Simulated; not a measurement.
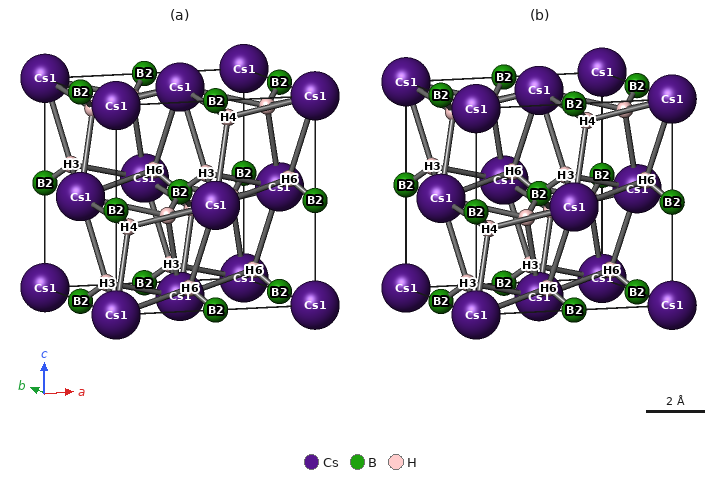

The structure of a crystal of CsBH4 (built on the database structure type) before (left) and after (right) a relaxation, at one scale.

Style: ball-and-stick. Shown: the conventional cell (4 times the calculation's cell), slightly off an axis. Lengths and directions refer to the drawn axes.

Computed with an electronic-structure code, DFT, PBEsol, plane waves, PAW.

Input file:
```yaml
crystal:
  lattice:
    - [0.0, 3.66598586, 3.66598586]
    - [3.66598586, 0.0, 3.66598586]
    - [3.66598586, 3.66598586, 0.0]
  atoms:
    - { symbol: Cs, position: [0.0, 0.0, 0.0] }
    - { symbol: B, position: [0.5, 0.5, 0.5] }
    - { symbol: H, position: [0.59662162, 0.59662162, 0.59662162] }
    - { symbol: H, position: [0.21013513, 0.59662162, 0.59662162] }
    - { symbol: H, position: [0.59662162, 0.59662162, 0.21013513] }
    - { symbol: H, position: [0.59662162, 0.21013513, 0.59662162] }
kpoints:
  mp_grid: { grid: [6, 6, 6] }
hamiltonian:
  xc: pbesol
scf:
  occupations: { method: fermi_dirac, width: 0.03 }
relax:
  f_tol: 0.01
  cell: {}
  max_steps: 120
```

Launched with:
```bash
dft run input.yaml --threads 2 --pin off --max-ram 29491MiB --backend cpu --events-out ev --progress --plain --runs-dir out
```

Question: What changed between the two?

Answer: The energy falls by 1.8 meV per atom in 2 accepted moves (3 points after the start). The largest force component goes from 0.11 to 0.0021 eV/Å. Pressure: −0.02 GPa at the start and 0.00 GPa at the end. At 1 point the geometry stayed and the basis and grid were re-selected for the new cell (energy shift of 0.4 meV per atom at most each time). The largest moves relative to the cell, 0.026 Å, are those of H3, H4, H5 and H6. H5 goes along [−1 −1 −1]. B and Cs stay in place. The drawn cell changes as follows: a = b = c 7.332 → 7.225 Å (−1.5 %); the volume changes by −4.3 %. Among the contacts that change: Cs1–H3 3.123 → 3.070 Å, B2–H3 1.227 → 1.235 Å. The space group stays F-43m (No. 216).

Timing: the PBEsol relaxation behind this (6 atoms in its input) took 3.4 s (wall time) on 2 threads of AMD EPYC 7R13 (Zen 3), with a peak memory of 0.51 GiB. The host was shared, and the program was a development build.
